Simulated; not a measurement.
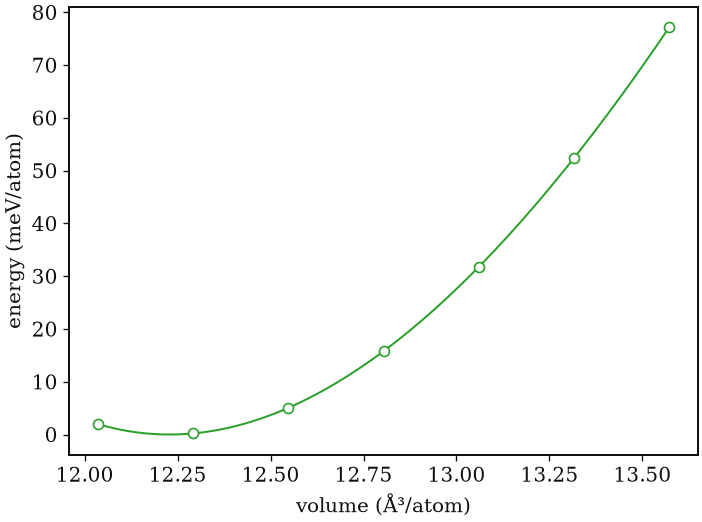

The picture above shows the energy against volume for CoSi₂, space group Fm-3m (No. 225).

The given structure:
```
CELL_PARAMETERS angstrom
0.00000 2.67800 2.67800
2.67800 0.00000 2.67800
2.67800 2.67800 0.00000
ATOMIC_POSITIONS crystal
Co 0.00000 0.00000 0.00000
Si 0.75000 0.75000 0.75000
Si 0.25000 0.25000 0.25000
```

Method: plane-wave DFT, collinear spins; energies at scaled volumes of the given cell, shape and fractions fixed, counted from the fit's minimum, third-order Birch-Murnaghan fit. Level: LDA, collinear spin.

k mesh 9×9×9; occupations Fermi–Dirac; smearing width 0.05 eV; potentials built-in PAW; wave cutoff 420 eV; density cutoff 1680 eV.

This calculation gives: equilibrium volume 12.23 Å³/atom and bulk modulus 203 GPa.

Now the level changes from LDA to r2SCAN. The second calculation uses wave cutoff 500.0 eV. How do these quantities change?

The equilibrium volume rises from 12.23 to 12.52 Å³/atom (+2.4 %) and the bulk modulus falls from 203 to 196 GPa (−3.4 %).

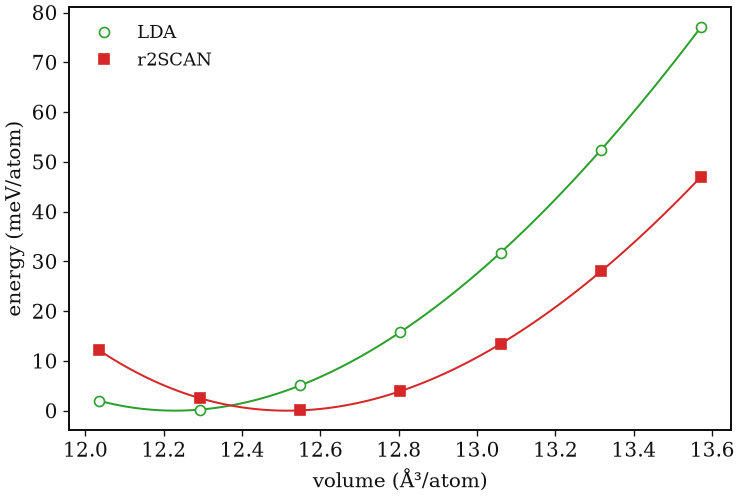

The two results together.

For r2SCAN, limits of the calculation: state may lie high.

V0 and the bulk modulus come from third-order Birch–Murnaghan fits.

Wall-clock times with 3 atoms in the input: LDA single point (7 runs), 1.2 to 1.5 s each; r2SCAN single point (7 runs), 3.6 to 4.2 s each; LDA equation of state, 9.6 s; r2SCAN equation of state, 27 s. They ran on 2 threads of Intel Xeon 6975P-C (Granite Rapids). The times give a sense of scale, and aren't a controlled comparison. The hosts were shared, and the program was a development build.
